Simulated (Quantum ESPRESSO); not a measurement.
**Band-structure run of Be$_{2}$C**

The run: band-structure run of Be$_{2}$C (Fm-3m, 3 atoms in the cell). Method and program: Kohn-Sham DFT of a periodic cell, r2SCAN, SG15 PBE 1.2, no spin polarisation (Quantum ESPRESSO 7.5).

The structure derives from an entry of the Crystallography Open Database.

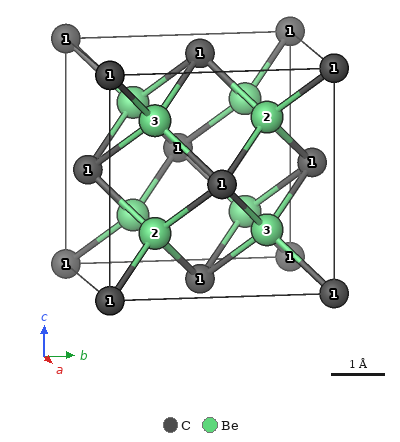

Fig. 1: The input geometry (ball-and-stick view of the cell 4 times as large as that of the calculation, set on its symmetry axes, seen slightly off an axis; atoms are numbered from 1 in the order of the input). An atom can appear more than once, as a periodic image.

### The input
```
&CONTROL
  calculation = 'scf'
  prefix = 'pwscf'
  outdir = './tmp'
  pseudo_dir = './pseudo'
  tprnfor = .true.
  tstress = .true.
  disk_io = 'low'
/
&SYSTEM
  ibrav = 0
  nat = 3
  ntyp = 2
  ecutwfc = 88
  nbnd = 12
  input_dft = 'r2scan'
  occupations = 'smearing'
  smearing = 'fd'
  degauss = 0.00367493
  nosym = .true.
/
&ELECTRONS
  conv_thr = 1d-08
  electron_maxstep = 120
  mixing_beta = 0.5
/
ATOMIC_SPECIES
C     12.0110 C_ONCV_PBE-1.2.upf
Be     9.0122 Be_ONCV_PBE-1.2.upf
CELL_PARAMETERS angstrom
   0.0000000000    2.1650000000    2.1650000000
   2.1650000000    0.0000000000    2.1650000000
   2.1650000000    2.1650000000    0.0000000000
ATOMIC_POSITIONS crystal
C      0.0000000000    0.0000000000    0.0000000000
Be     0.7500000000    0.7500000000    0.7500000000
Be     0.2500000000    0.2500000000    0.2500000000
K_POINTS automatic
8 8 8 0 0 0
```

### File bands.in
```
&CONTROL
  calculation = 'bands'
  prefix = 'pwscf'
  outdir = './tmp'
  pseudo_dir = './pseudo'
  disk_io = 'low'
  verbosity = 'high'
/
&SYSTEM
  ibrav = 0
  nat = 3
  ntyp = 2
  ecutwfc = 88
  nbnd = 12
  input_dft = 'r2scan'
  occupations = 'smearing'
  smearing = 'fd'
  degauss = 0.00367493
  nosym = .true.
/
&ELECTRONS
  conv_thr = 1d-08
  electron_maxstep = 120
  mixing_beta = 0.5
  diago_full_acc = .true.
  startingwfc = 'random'
/
ATOMIC_SPECIES
C     12.0110 C_ONCV_PBE-1.2.upf
Be     9.0122 Be_ONCV_PBE-1.2.upf
CELL_PARAMETERS angstrom
   0.0000000000    2.1650000000    2.1650000000
   2.1650000000    0.0000000000    2.1650000000
   2.1650000000    2.1650000000    0.0000000000
ATOMIC_POSITIONS crystal
C      0.0000000000    0.0000000000    0.0000000000
Be     0.7500000000    0.7500000000    0.7500000000
Be     0.2500000000    0.2500000000    0.2500000000
K_POINTS crystal
60
 0.0000000000  0.0000000000  0.0000000000 1
 0.0625000000  0.0000000000  0.0625000000 1
 0.1250000000  0.0000000000  0.1250000000 1
 0.1875000000  0.0000000000  0.1875000000 1
 0.2500000000  0.0000000000  0.2500000000 1
 0.3125000000  0.0000000000  0.3125000000 1
 0.3750000000  0.0000000000  0.3750000000 1
 0.4375000000  0.0000000000  0.4375000000 1
 0.5000000000  0.0000000000  0.5000000000 1
 0.5000000000  0.0625000000  0.5625000000 1
 0.5000000000  0.1250000000  0.6250000000 1
 0.5000000000  0.1875000000  0.6875000000 1
 0.5000000000  0.2500000000  0.7500000000 1
 0.4375000000  0.3125000000  0.7500000000 1
 0.3750000000  0.3750000000  0.7500000000 1
 0.3375000000  0.3375000000  0.6750000000 1
 0.3000000000  0.3000000000  0.6000000000 1
 0.2625000000  0.2625000000  0.5250000000 1
 0.2250000000  0.2250000000  0.4500000000 1
 0.1875000000  0.1875000000  0.3750000000 1
 0.1500000000  0.1500000000  0.3000000000 1
 0.1125000000  0.1125000000  0.2250000000 1
 0.0750000000  0.0750000000  0.1500000000 1
 0.0375000000  0.0375000000  0.0750000000 1
 0.0000000000  0.0000000000  0.0000000000 1
 0.0625000000  0.0625000000  0.0625000000 1
 0.1250000000  0.1250000000  0.1250000000 1
 0.1875000000  0.1875000000  0.1875000000 1
 0.2500000000  0.2500000000  0.2500000000 1
 0.3125000000  0.3125000000  0.3125000000 1
 0.3750000000  0.3750000000  0.3750000000 1
 0.4375000000  0.4375000000  0.4375000000 1
 0.5000000000  0.5000000000  0.5000000000 1
 0.5250000000  0.4500000000  0.5250000000 1
 0.5500000000  0.4000000000  0.5500000000 1
 0.5750000000  0.3500000000  0.5750000000 1
 0.6000000000  0.3000000000  0.6000000000 1
 0.6250000000  0.2500000000  0.6250000000 1
 0.5833333333  0.2500000000  0.6666666667 1
 0.5416666667  0.2500000000  0.7083333333 1
 0.5000000000  0.2500000000  0.7500000000 1
 0.5000000000  0.2857142857  0.7142857143 1
 0.5000000000  0.3214285714  0.6785714286 1
 0.5000000000  0.3571428571  0.6428571429 1
 0.5000000000  0.3928571429  0.6071428571 1
 0.5000000000  0.4285714286  0.5714285714 1
 0.5000000000  0.4642857143  0.5357142857 1
 0.5000000000  0.5000000000  0.5000000000 1
 0.4821428571  0.4821428571  0.5357142857 1
 0.4642857143  0.4642857143  0.5714285714 1
 0.4464285714  0.4464285714  0.6071428571 1
 0.4285714286  0.4285714286  0.6428571429 1
 0.4107142857  0.4107142857  0.6785714286 1
 0.3928571429  0.3928571429  0.7142857143 1
 0.3750000000  0.3750000000  0.7500000000 1
 0.6250000000  0.2500000000  0.6250000000 1
 0.5937500000  0.1875000000  0.5937500000 1
 0.5625000000  0.1250000000  0.5625000000 1
 0.5312500000  0.0625000000  0.5312500000 1
 0.5000000000  0.0000000000  0.5000000000 1
```

Hardware: 2 threads of Arm Neoverse V2, 24 GiB of memory available, shared host.

Run as:
```bash
OMP_NUM_THREADS=1 mpirun -n 2 pw.x -nk 2 -in pw.in > pw.out
OMP_NUM_THREADS=1 mpirun -n 2 pw.x -nk 2 -in bands.in > bands.out
```

### The program's output
```
This program is part of the open-source Quantum ESPRESSO suite
     for quantum simulation of materials; please cite
         "P. Giannozzi et al., J. Phys.:Condens. Matter 21 395502 (2009);
         "P. Giannozzi et al., J. Phys.:Condens. Matter 29 465901 (2017);
         "P. Giannozzi et al., J. Chem. Phys. 152 154105 (2020);
          URL
     in publications or presentations arising from this work. More details at

     IMPORTANT: XC functional enforced from input :
     Exchange-correlation= R2SCAN
                           (   0   0   0   0   0 497 498)
     Any further DFT definition will be discarded
     Please, verify this is what you really want

     K-points division:     npool     =       2
     Subspace diagonalization in iterative solution of the eigenvalue problem:
     a serial algorithm will be used

     G-vector sticks info
     --------------------
     sticks:   dense  smooth     PW     G-vecs:    dense   smooth      PW
     Sum         817     817    253                15353    15353    2733

     Using Slab Decomposition

     bravais-lattice index     =            0
     lattice parameter (alat)  =       5.7859  a.u.
     unit-cell volume          =     136.9621 (a.u.)^3
     number of atoms/cell      =            3
     number of atomic types    =            2
     number of electrons       =        12.00
     number of Kohn-Sham states=           12
     kinetic-energy cutoff     =      88.0000  Ry
     charge density cutoff     =     352.0000  Ry
     scf convergence threshold =      1.0E-08
     mixing beta               =       0.5000
     number of iterations used =            8  plain     mixing
     Exchange-correlation= R2SCAN
                           (   0   0   0   0   0 497 498)

     celldm(1)=   5.785911  celldm(2)=   0.000000  celldm(3)=   0.000000
     celldm(4)=   0.000000  celldm(5)=   0.000000  celldm(6)=   0.000000

     crystal axes: (cart. coord. in units of alat)
               a(1) = (   0.000000   0.707107   0.707107 )
               a(2) = (   0.707107   0.000000   0.707107 )
               a(3) = (   0.707107   0.707107   0.000000 )

     reciprocal axes: (cart. coord. in units 2 pi/alat)
               b(1) = ( -0.707107  0.707107  0.707107 )
               b(2) = (  0.707107 -0.707107  0.707107 )
               b(3) = (  0.707107  0.707107 -0.707107 )

     PseudoPot. # 1 for C  read from file:
     C_ONCV_PBE-1.2.upf
     Pseudo is Norm-conserving, Zval =  4.0
     Generated using ONCVPSP code by D. R. Hamann
     Using radial grid of  602 points,  4 beta functions with:
                l(1) =   0
                l(2) =   0
                l(3) =   1
                l(4) =   1

     PseudoPot. # 2 for Be read from file:
     Be_ONCV_PBE-1.2.upf
     Pseudo is Norm-conserving, Zval =  4.0
     Generated using ONCVPSP code by D. R. Hamann
     Using radial grid of  602 points,  4 beta functions with:
                l(1) =   0
                l(2) =   0
                l(3) =   1
                l(4) =   1

     atomic species   valence    mass     pseudopotential
     C                 4.00    12.01100     C ( 1.00)
     Be                4.00     9.01220     Be( 1.00)

     No symmetry found

   Cartesian axes

     site n.     atom                  positions (alat units)
         1        C      tau(   1) = (   0.0000000   0.0000000   0.0000000  )
         2        Be     tau(   2) = (   1.0606602   1.0606602   1.0606602  )
         3        Be     tau(   3) = (   0.3535534   0.3535534   0.3535534  )

     number of k points=   260  Fermi-Dirac smearing, width (Ry)=  0.0037

     Number of k-points >= 100: set verbosity='high' to print them.

     Dense  grid:    15353 G-vectors     FFT dimensions: (  36,  36,  36)

     WARNING: libxc functional with ID  497 depends
      on external parameters: check the user_guide of
      QE if you need to modify them or to check their
      default values.

     WARNING: libxc functional with ID  498 depends
      on external parameters: check the user_guide of
      QE if you need to modify them or to check their
      default values.

     Initial potential from superposition of free atoms

     starting charge      11.9433, renormalised to      12.0000
     Starting wfcs are random

     Self-consistent Calculation

     iteration #  1     ecut=    88.00 Ry     beta= 0.50
     Davidson diagonalization with overlap
     ethr =  1.00E-02,  avg # of iterations =  8.3

     total energy              =     -64.65071256 Ry
     estimated scf accuracy    <      37.44984574 Ry

     iteration #  2     ecut=    88.00 Ry     beta= 0.50
     Davidson diagonalization with overlap
     ethr =  1.00E-02,  avg # of iterations =  1.0

     total energy              =     -64.71314471 Ry
     estimated scf accuracy    <       8.96081480 Ry

     iteration #  3     ecut=    88.00 Ry     beta= 0.50
     Davidson diagonalization with overlap
     ethr =  1.00E-02,  avg # of iterations =  1.0

     total energy              =     -64.71559064 Ry
     estimated scf accuracy    <       0.01098785 Ry

     iteration #  4     ecut=    88.00 Ry     beta= 0.50
     Davidson diagonalization with overlap
     ethr =  9.16E-05,  avg # of iterations =  1.2

     total energy              =     -64.71566325 Ry
     estimated scf accuracy    <       0.00012894 Ry

     iteration #  5     ecut=    88.00 Ry     beta= 0.50
     Davidson diagonalization with overlap
     ethr =  1.07E-06,  avg # of iterations =  4.2

     total energy              =     -64.71566985 Ry
     estimated scf accuracy    <       0.00000446 Ry

     iteration #  6     ecut=    88.00 Ry     beta= 0.50
     Davidson diagonalization with overlap
     ethr =  3.72E-08,  avg # of iterations =  1.7

     total energy              =     -64.71567035 Ry
     estimated scf accuracy    <       0.00000019 Ry

     iteration #  7     ecut=    88.00 Ry     beta= 0.50
     Davidson diagonalization with overlap
     ethr =  1.60E-09,  avg # of iterations =  1.6

     total energy              =     -64.71567037 Ry
     estimated scf accuracy    <       0.00000003 Ry

     iteration #  8     ecut=    88.00 Ry     beta= 0.50
     Davidson diagonalization with overlap
     ethr =  2.66E-10,  avg # of iterations =  1.0

     End of self-consistent calculation

     Number of k-points >= 100: set verbosity='high' to print the bands.

     the Fermi energy is    11.0683 ev

!    total energy              =     -64.71567037 Ry
     estimated scf accuracy    <          4.6E-10 Ry
     smearing contrib. (-TS)   =      -0.00000000 Ry
     internal energy E=F+TS    =     -64.71567037 Ry

     The total energy is F=E-TS. E is the sum of the following terms:
     one-electron contribution =     -21.98452716 Ry
     hartree contribution      =       6.82794892 Ry
     xc contribution           =     -12.12943060 Ry
     ewald contribution        =     -37.42966153 Ry

     convergence has been achieved in   8 iterations

     Forces acting on atoms (cartesian axes, Ry/au):

     atom    1 type  1   force =     0.00000016    0.00000009   -0.00000016
     atom    2 type  2   force =    -0.00000010   -0.00000003    0.00000012
     atom    3 type  2   force =    -0.00000007   -0.00000006    0.00000003

     Total force =     0.000000     Total SCF correction =     0.000001
     SCF correction compared to forces is large: reduce conv_thr to get better values

     Computing stress (Cartesian axis) and pressure

          total   stress  (Ry/bohr**3)                   (kbar)     P=       -9.78
  -0.00006650   0.00000000   0.00000000           -9.78        0.00        0.00
   0.00000000  -0.00006650   0.00000000            0.00       -9.78        0.00
   0.00000000   0.00000000  -0.00006650            0.00        0.00       -9.78

=------------------------------------------------------------------------------=
   JOB DONE.
=------------------------------------------------------------------------------=
```

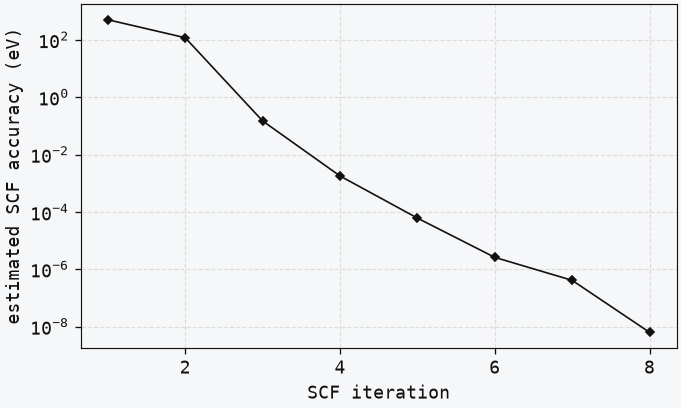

Fig. 2: Convergence of the self-consistent field: estimated SCF accuracy against the iteration. The field takes 8 iterations in all.

### Key numbers

| quantity | value |
| --- | --- |
| outcome | converged |
| space group (tolerance 0.01 Å) | Fm-3m (225) |
| electrons treated | 12 |
| free energy | −880.5016 eV |
| Fermi energy | 11.068 eV |
| gap on the k-point mesh | 1.43 eV |
| gap on the band path | 1.43 eV |
| pressure | −0.98 GPa |
| largest force (length of the vector) | under 0.001 eV/Å |
| wall time | 2.2 min (CPU time 4.4 min) |
| peak memory | 0.22 GiB |

### Notes

Further notes kept with the run: potentials made for another functional. Notes on the run: SCF correction compared to forces is large. Points of doubt noted for this run: potentials made for another functional.
